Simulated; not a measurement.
# LuRu3B2: density-of-states calculation (part 2 of 2)

Continued. System: LuRu3B2 (P6/mmm, 6 atoms in the cell). Method: DFT PBE0 form with exact-exchange fraction 0.4, scalar-relativistic, plane waves, PAW, no spin polarisation; cutoff 420 eV, 4×4×6 k-mesh, Gaussian smearing of 0.05 eV. The structure derives from an entry of the Crystallography Open Database.

## Log, continued
```
SCF iter   1: F=—  HF=-32686.200762 eV  |F-HF|=—  |Δ(HF+E_count)|=         —  Δρ=1.84e-4  dr2=1.04e-4  ethr=9.49e-7  ⟨swp⟩=3.1  Hψ=1849  notcnv=0
preconditioner: auto → none  [insulator: Δε(μ)=0.248 eV  Ē_g=17.338 eV  σ=0.050 eV  W_gap=0.92  n_scr=32 (ndim 8)  ℏωp=30.8 eV  f_vac=0.000  D(μ)=1.08/eV (n_scr^D=6)]
SCF iter   2: F=—  HF=-32686.200756 eV  |F-HF|=—  |Δ(HF+E_count)|=   6.22e-6  Δρ=8.84e-5  dr2=9.08e-5  ethr=2.49e-8  ⟨swp⟩=3.0  Hψ=1647  notcnv=0
SCF iter   3: F=—  HF=-32686.200755 eV  |F-HF|=—  |Δ(HF+E_count)|=   1.15e-6  Δρ=3.47e-5  dr2=8.56e-5  ethr=4.84e-9  ⟨swp⟩=2.9  Hψ=1569  notcnv=0
SCF iter   4: F=—  HF=-32686.202132 eV  |F-HF|=—  |Δ(HF+E_count)|=   1.38e-3  Δρ=1.26e-4  dr2=1.63e-5  ethr=2.91e-10  ⟨swp⟩=5.0  Hψ=3070  notcnv=0
SCF iter   5: F=—  HF=-32686.202130 eV  |F-HF|=—  |Δ(HF+E_count)|=   2.15e-6  Δρ=5.18e-5  dr2=9.24e-6  ethr=2.91e-10  ⟨swp⟩=3.1  Hψ=2149  notcnv=0
SCF iter   6: F=—  HF=-32686.202130 eV  |F-HF|=—  |Δ(HF+E_count)|=   3.68e-7  Δρ=1.28e-5  dr2=7.56e-6  ethr=2.91e-10  ⟨swp⟩=3.1  Hψ=1913  notcnv=0
SCF iter   7: F=—  HF=-32686.202150 eV  |F-HF|=—  |Δ(HF+E_count)|=   1.99e-5  Δρ=6.85e-5  dr2=5.97e-6  ethr=9.49e-11  ⟨swp⟩=4.1  Hψ=2663  notcnv=0
SCF iter   8: F=—  HF=-32686.202149 eV  |F-HF|=—  |Δ(HF+E_count)|=   4.25e-7  Δρ=1.15e-5  dr2=4.59e-6  ethr=9.49e-11  ⟨swp⟩=3.1  Hψ=2036  notcnv=0
Mixer restart at iter 8: flushing history
SCF iter   9: F=—  HF=-32686.202159 eV  |F-HF|=—  |Δ(HF+E_count)|=   9.42e-6  Δρ=4.96e-5  dr2=4.26e-6  ethr=3.15e-11  ⟨swp⟩=4.1  Hψ=2550  notcnv=0
SCF iter  10: F=—  HF=-32686.202164 eV  |F-HF|=—  |Δ(HF+E_count)|=   4.79e-6  Δρ=3.95e-5  dr2=3.56e-6  ethr=3.15e-11  ⟨swp⟩=4.2  Hψ=2292  notcnv=0  defer=1
SCF iter  11: F=—  HF=-32686.202172 eV  |F-HF|=—  |Δ(HF+E_count)|=   8.78e-6  Δρ=4.51e-5  dr2=4.41e-6  ethr=3.15e-11  ⟨swp⟩=4.3  Hψ=2839  notcnv=0  defer=1
SCF iter  12: F=—  HF=-32686.202176 eV  |F-HF|=—  |Δ(HF+E_count)|=   3.85e-6  Δρ=2.36e-5  dr2=2.25e-6  ethr=3.15e-11  ⟨swp⟩=4.1  Hψ=2617  notcnv=0  defer=1
SCF iter  13: F=—  HF=-32686.202183 eV  |F-HF|=—  |Δ(HF+E_count)|=   7.12e-6  Δρ=1.98e-5  dr2=1.70e-6  ethr=3.15e-11  ⟨swp⟩=4.4  Hψ=2323  notcnv=0  defer=1
SCF iter  14: F=—  HF=-32686.202201 eV  |F-HF|=—  |Δ(HF+E_count)|=   1.79e-5  Δρ=1.78e-5  dr2=4.92e-7  ethr=3.15e-11  ⟨swp⟩=5.1  Hψ=3123  notcnv=0
SCF iter  15: F=—  HF=-32686.202206 eV  |F-HF|=—  |Δ(HF+E_count)|=   5.10e-6  Δρ=1.03e-5  dr2=9.77e-8  ethr=3.15e-11  ⟨swp⟩=5.2  Hψ=3076  notcnv=0  defer=1
SCF iter  16: F=—  HF=-32686.202206 eV  |F-HF|=—  |Δ(HF+E_count)|=   8.15e-8  Δρ=4.25e-6  dr2=2.65e-8  ethr=3.15e-11  ⟨swp⟩=3.6  Hψ=2060  notcnv=0  defer=2
SCF iter  17: F=-32686.202206 eV  HF=-32686.202206 eV  |F-HF|=2.16e-9  |Δ(HF+E_count)|=   7.71e-8  Δρ=2.12e-6  dr2=4.50e-9  ethr=1.18e-11  ⟨swp⟩=4.1  Hψ=2162  notcnv=0  defer=1
SCF 9 converged in 17 iterations: F = -32686.202206 eV  dr2 = 4.50e-9
  Residual-converged pass: ⟨swp⟩=4.0  Hψ=1652  notcnv=0  max |occ|·‖R‖ = 2.4e-6 eV (tolerance 2.4e-6 eV)  dr2=4.52e-9  dr2_onsite=3.13e-10  max |Δocc| = 6.1e-15
hybrid outer 8: dexx = +1.177e-3 eV, tail = 9.63e-6 eV, Δε = 1.24e-1 eV (about 4.16e-2 eV left of the loop's levels)
Frozen-core exchange: fock
SCF iter   1: F=—  HF=-32686.202206 eV  |F-HF|=—  |Δ(HF+E_count)|=         —  Δρ=5.65e-6  dr2=2.34e-8  ethr=8.44e-9  ⟨swp⟩=4.3  Hψ=2036  notcnv=0
preconditioner: auto → none  [insulator: Δε(μ)=0.231 eV  Ē_g=17.341 eV  σ=0.050 eV  W_gap=0.92  n_scr=32 (ndim 8)  ℏωp=30.8 eV  f_vac=0.000  D(μ)=1.08/eV (n_scr^D=6)]
SCF iter   2: F=—  HF=-32686.202206 eV  |F-HF|=—  |Δ(HF+E_count)|=   3.43e-8  Δρ=3.81e-6  dr2=6.73e-9  ethr=1.44e-11  ⟨swp⟩=4.2  Hψ=2282  notcnv=0  defer=1
SCF iter   3: F=—  HF=-32686.202206 eV  |F-HF|=—  |Δ(HF+E_count)|=   4.29e-9  Δρ=2.37e-6  dr2=1.73e-9  ethr=5.59e-12  ⟨swp⟩=3.4  Hψ=1738  notcnv=0  defer=2
SCF iter   4: F=-32686.202206 eV  HF=-32686.202206 eV  |F-HF|=3.42e-10  |Δ(HF+E_count)|=  9.35e-10  Δρ=7.62e-7  dr2=3.18e-10  ethr=1.75e-12 (applied; sched 1.46e-12)  ⟨swp⟩=3.1  Hψ=1998  notcnv=0  defer=2
SCF 10 converged in 4 iterations: F = -32686.202206 eV  dr2 = 3.18e-10
  Residual-converged pass: ⟨swp⟩=3.9  Hψ=1681  notcnv=0  max |occ|·‖R‖ = 5.6e-7 eV (tolerance 5.6e-7 eV)  dr2=3.18e-10  dr2_onsite=1.40e-10  max |Δocc| = 5.1e-16
```

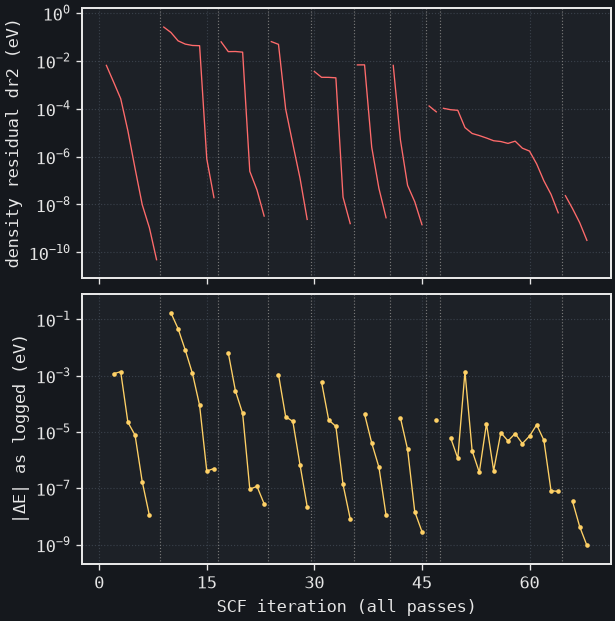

Figure 1. Convergence of the self-consistent field: density residual dr2 and size of the energy change against the SCF iteration. The run starts with a semilocal functional; after that each stretch between dotted lines is one SCF of the hybrid functional between two exact rebuilds of the exchange operator by the outer loop. Early passes are stopped at a loose threshold. The 10 passes take 2 to 17 iterations each, 68 in all.

```
hybrid outer 9: dexx = +5.917e-8 eV, tail = 1.92e-8 eV, Δε = 5.19e-4 eV (about 3.40e-4 eV left of the loop's levels), ΔF = 1.39e-17 eV/Å (tail 9.09e-18)
hybrid SCF converged: 9 outer / 60 inner (+8 warm-up), last move |dexx| = 5.92e-8 eV, tail = 1.92e-8 eV
Stability not checked: this state was not tested for a lower state beside it, because the functional holds exact exchange (a hybrid, or Hartree-Fock), whose exchange loop this test does not read (fock_operator; see scf.lower_state_search)
Free energy (F): -32686.202206 eV
Frozen-core exchange: fock
Harris-Foulkes:  -32686.202206 eV  (|F-HF|=3.42e-10)
Internal energy: -32686.200851 eV  (E = F + TS)
E sigma→0 (E₀):  -32686.201528 eV
Entropy (-TS):   -0.001355 eV (-0.226 meV/atom)
Fermi energy:    18.473678 eV
--- Per-component energies (eV) ---
  E_band       = -454.050016
  E_kinetic    = 2057.022358
  E_local      = -10527.145280  (includes V_loc(G=0)·N_el)
  E_nonlocal   = 1603.780280
  E_hartree    = 4046.124472
  E_xc         = -544.160240
  E_vxc        = -668.980111  (∫ρ·V_xc dr)
  E_exx        = -503.361195  (= α·E_x^exact, valence–valence)
  E_paw        = -17706.685027  (= ΣΔE_a)
  E_vpaw       = -4.254570  (= ΣTr[D̂ρ^β])
  E_aug_tail   = -0.000510  (compensation charges beyond the density's cutoff)
  E_ewald      = -11111.988960
  E_core_change = 0.213252  (= ΣΔE_core)
  E_smearing   = -0.001355  (= −TS)
  E_closure    = -0.000000  (closes the sum)
  Σ components = -32686.202206   (vs F -32686.202206, Δ=0.00e0)
--- Forces (eV/Å), atoms counted from 1 ---
  atom   1  Lu     0.00000000     0.00000000     0.00000000
  atom   2  B     -0.00000000    -0.00000000     0.00000000
  atom   3  B     -0.00000000     0.00000000    -0.00000000
  atom   4  Ru     0.00000000     0.00000000     0.00000000
  atom   5  Ru    -0.00000000    -0.00000000     0.00000000
  atom   6  Ru    -0.00000000    -0.00000000     0.00000000
  max |Σ_I F_I| component: 2.31e-17 eV/Å
--- Stress (GPa, compression-positive) ---
       -5.965665       0.000000       0.000000
        0.000000      -5.965665      -0.000000
        0.000000      -0.000000      -6.204396
  P = ⅓ Tr σ = -6.0452 GPa (-60.452 kbar)
--- Band table (eV; the first three rows and the last of 16) ---
  k-point 0: bands = ["-61.0577", "-60.9615", "-60.9615", "-42.6568", "-29.5916", "-28.9876", "-28.9876", "-28.7496", "-28.6494", "-28.6494", "-28.5266", "-28.5266", "-28.3691", "-11.1746", "-11.1746", "-10.8995", "5.6217", "8.8302", "8.8302", "8.9339", "8.9420", "8.9420", "8.9425", "8.9736", "10.9786", "10.9786", "11.2281", "11.3696", "11.8131", "12.8465", "13.9394", "13.9394", "15.7599", "15.7599", "17.0569", "17.0569", "17.4435", "17.4435", "18.0495", "18.0495", "18.8375", "21.6526", "22.1719", "22.4863", "24.4888", "24.4888", "26.4836", "26.4836", "27.6918", "27.6918", "28.2234", "28.5075", "28.5075", "32.0804", "32.7787", "34.0096", "34.8064"]
  k-point 1: bands = ["-61.0527", "-60.9566", "-60.9566", "-42.6393", "-29.5840", "-28.9792", "-28.9792", "-28.8206", "-28.7191", "-28.7191", "-28.5212", "-28.5212", "-28.3611", "-11.1816", "-11.1463", "-11.1463", "6.2142", "8.8505", "8.8505", "8.8736", "8.8957", "8.9269", "8.9269", "8.9717", "9.4605", "11.6593", "11.6593", "11.6612", "12.9903", "13.8373", "13.9461", "13.9461", "14.3310", "14.3310", "17.1897", "17.1897", "17.3197", "17.3197", "17.6658", "19.9461", "19.9461", "21.7243", "22.5375", "22.8897", "24.1385", "24.1385", "25.6052", "25.6052", "27.5491", "28.1463", "28.1463", "29.8768", "29.8768", "30.2600", "33.5075", "33.5075", "34.4941"]
  k-point 2: bands = ["-61.0427", "-60.9464", "-60.9464", "-42.6040", "-29.5695", "-28.9618", "-28.9605", "-28.9605", "-28.8563", "-28.8563", "-28.5113", "-28.5113", "-28.3538", "-11.7140", "-11.0891", "-11.0891", "7.7421", "7.8726", "8.8330", "8.8942", "8.8942", "8.9002", "8.9002", "8.9674", "9.0203", "11.3716", "12.3422", "12.3422", "13.1270", "13.1270", "13.6297", "15.5287", "15.5287", "15.6670", "16.2722", "16.2722", "16.8618", "17.7748", "17.7748", "19.8929", "19.8929", "21.6922", "22.5903", "23.0510", "23.0510", "25.0463", "26.8765", "27.2807", "27.2807", "27.3811", "27.3811", "28.9185", "31.6074", "31.6074", "32.7125", "32.7125", "33.9082"]
  k-point 15: bands = ["-61.0060", "-60.9740", "-60.9418", "-42.5862", "-29.3224", "-29.0870", "-28.9992", "-28.9638", "-28.9269", "-28.8251", "-28.6533", "-28.5236", "-28.4413", "-11.9485", "-11.0535", "-11.0486", "8.1019", "8.8084", "8.8704", "8.8998", "8.9031", "8.9214", "8.9708", "8.9771", "9.1225", "10.8135", "11.7323", "12.7196", "12.7518", "13.8151", "13.8491", "14.1754", "14.2960", "15.3128", "16.1591", "16.7371", "17.0120", "17.5539", "19.3357", "20.3770", "21.2177", "21.8891", "21.9477", "22.8371", "24.1371", "25.9584", "26.1251", "26.5421", "26.7083", "28.4258", "29.1249", "29.7780", "31.3023", "31.4931", "32.6427", "32.8506", "33.0346"]
--- Löwdin populations: 6 sites ---
  site symbol       q [e]
     0     Lu     24.3662
     1      B      3.5421
     2      B      3.5421
     3     Ru     15.7671
     4     Ru     15.7671
     5     Ru     15.7671
  spilling = 0.003145 (of n_electrons = 79.000000)
--- Occupation matrices: 1 shell (Löwdin-built; ε = 2.00e-2, provisional) ---
  Lu0 f_4F: site group D6h (6/mmm)
  Lu0 f_4F -      Tr n = 6.9980  λ = 1.000 1.000 1.000 1.000 1.000 1.000 1.000  [7× z3 0.14 E1u(0.29)]
  Tr n, λ and their labels are of the run-group-symmetrised matrices; stabiliser: 48 of 48 elements of G0×{1,Θ} (closed), max defect 6.8e-15 at τ = 4.2e-3
```

## File populations.tsv
```
# site	symbol	l	j	q
# orbitals = lowdin
# n_electrons = 79.000000
# spilling = 0.003145
# projection_atom_Lu: [Kr 4d10] 4f14 5s2 5p6 5d1 6s2
0	Lu	0_5S	-	1.976166
0	Lu	0_6S	-	0.525384
0	Lu	1_5P	-	5.975975
0	Lu	2_5D	-	1.892713
0	Lu	3_4F	-	13.995957
1	B	0_2S	-	1.035748
1	B	1_2P	-	2.506306
2	B	0_2S	-	1.035748
2	B	1_2P	-	2.506306
3	Ru	0_4S	-	1.923220
3	Ru	0_5S	-	0.544787
3	Ru	1_4P	-	5.976734
3	Ru	2_4D	-	7.322330
4	Ru	0_4S	-	1.923220
4	Ru	0_5S	-	0.544787
4	Ru	1_4P	-	5.976734
4	Ru	2_4D	-	7.322330
5	Ru	0_4S	-	1.923220
5	Ru	0_5S	-	0.544787
5	Ru	1_4P	-	5.976734
5	Ru	2_4D	-	7.322330
```

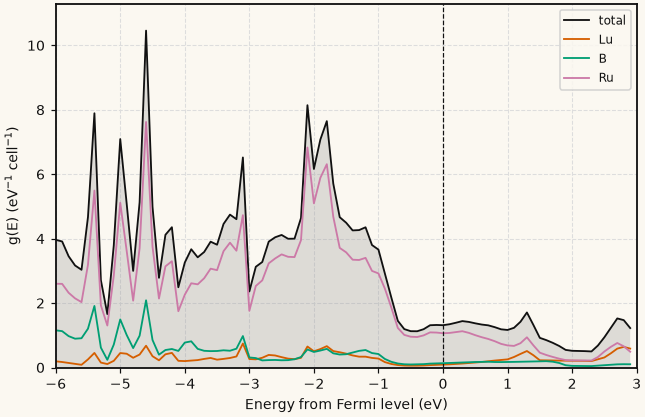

Figure 2. Density of states (projected on Löwdin-orthogonalised atomic shells), with energies from the Fermi level. There are states at the Fermi level: a metal at this level of theory.

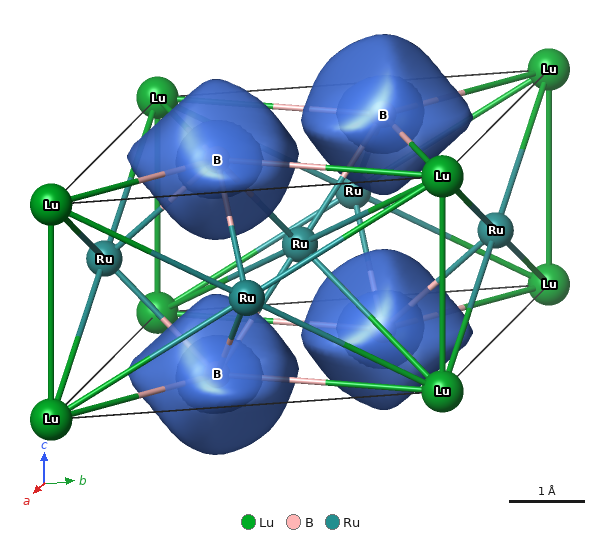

Figure 3. Isosurface of the ELF at 0.5 (blue), seen slightly off an axis. Only the valence region is drawn (cores and ρ < 0.01 e/Å³ removed). Sticks mark near contacts. The outline is the cell set on symmetry axes. Values along some short contacts: B–Ru (2.18 Å): the ELF is about 0.30 at the midpoint. Lu–Lu (3.01 Å): the ELF is about 0.05 at the midpoint; no shared electron pair. In a PAW calculation such maps are meaningful between the atoms, not at the nuclei.

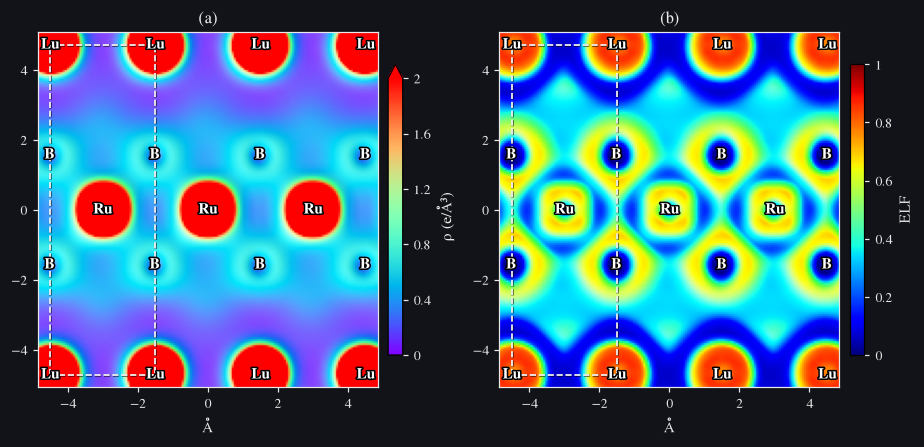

Figure 4. (a) valence pseudo-density; (b) electron localisation function on the (110) plane of the conventional cell. The section cuts through Lu, B and Ru sites. B–Ru (2.18 Å): the density is about 0.68 e/Å³ at the midpoint, with its minimum of 0.58 e/Å³ about 0.9 Å from B; the ELF is about 0.30 at the midpoint. Lu–Lu (3.01 Å): the density is about 0.12 e/Å³ at the midpoint; the ELF is about 0.05 at the midpoint (no localised pair between them). Lu–B (3.14 Å): the density is about 0.14 e/Å³ at the midpoint; the ELF is about 0.15 at the midpoint (a polar contact without a shared pair, in a metal). Away from the nuclei the density in this plane falls to 0.12 e/Å³ at its lowest. The strong features right at Lu and Ru lie inside the PAW spheres (semicore, d or f shells) and say nothing about bonding.

The run was set up as follows.

## Input file
```yaml
crystal:
  lattice:
    - [5.446531626, 0.0, 0.0]
    - [-2.723265813, 4.7168347507, 0.0]
    - [0.0, 0.0, 3.0076616615]
  atoms:
    - { symbol: Lu, position: [0.0, 0.0, 0.0] }
    - { symbol: B, position: [0.3333333333, 0.6666666667, 0.0] }
    - { symbol: B, position: [0.6666666667, 0.3333333333, 0.0] }
    - { symbol: Ru, position: [0.5, 0.0, 0.5] }
    - { symbol: Ru, position: [0.5, 0.5, 0.5] }
    - { symbol: Ru, position: [0.0, 0.5, 0.5] }
basis:
  ecutwfc: 420
  ecutrho_ratio: 4
kpoints:
  mp_grid: { grid: [4, 4, 6] }
hamiltonian:
  xc: { exchange: pbe, correlation: pbe, exx: { coeff: 0.4 } }
scf:
  occupations: { method: gaussian, width: 0.05 }
  n_extra_bands: 17
output:
  forces: true
  stress: true
  eigenvalues: true
  populations: true
  hubbard: { sites: [{ species: Lu, l: f }] }
  dos: { projected: true, de: 0.02 }
  write_density: true
  write_potential: true
  elf: true
  volumetric_format: npy
```

Launch command:
```bash
dft run input.yaml --threads 8 --pin off --max-ram 12288MiB --backend cpu --events-out ev --progress --plain --runs-dir out
```

## Results in brief

| quantity | value |
| --- | --- |
| outcome | converged |
| space group (tolerance 0.01 Å) | P6/mmm (191) |
| electrons treated | 79 |
| free energy | −32686.2022 eV |
| Fermi energy | 18.474 eV |
| gap on the k-point mesh | none (metallic) |
| pressure | −6.05 GPa |
| largest force (length of the vector) | under 0.001 eV/Å |
| hardware | 8 threads of Arm Neoverse V2, 24 GiB of memory available, shared host |
| wall time | 31 s (CPU time 3.4 min) |
| peak memory | 2 GiB |

## Remarks

Warnings of the run: the exchange loop's threshold is looser than advised for the stress; the SCF threshold is looser than advised for the printed stress. The cell is under a tension of 6.0 GPa at this level, so it is not at its volume of zero pressure.
